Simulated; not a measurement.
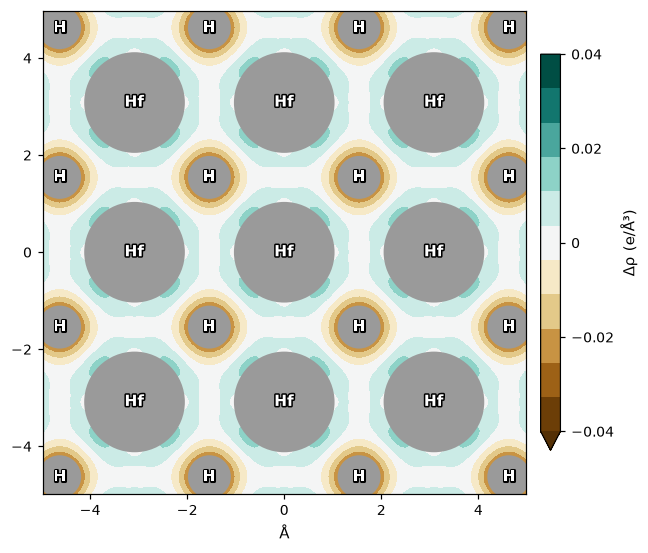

HfH3: difference of two self-consistent densities at the same geometry, ρ(PBEsol) − ρ(r2SCAN), on the (001) plane of the conventional cell. Grey discs cover the cores, where the PAW densities can't be compared. Cores are masked to 1.0 Å (Hf) and 0.4 Å (H).

Space group Pm-3m. The cell comes from a database of computed structures, not from a measurement.

Both runs: unnamed code, scalar-relativistic, plane waves and PAW, cutoffs of 420 and 500 eV, same k-points and PAW files (made with PBE).

How does the change of level move the electrons?

Answer. Against r2SCAN, and outside the masked cores, the largest gain lies at the edge of the masked core of Hf, and the largest loss lies at the edge of the masked core of H.
- Bader charges are Hf +1.63 and H −0.54 e with r2SCAN and Hf +1.47 and H −0.49 e with PBEsol.
- At this volume the pressure is −2 GPa with r2SCAN and −4 GPa with PBEsol.

Run times: 38 s (PBEsol) and 44 s (base cell), on 1 thread of Arm Neoverse N1 (shared host).
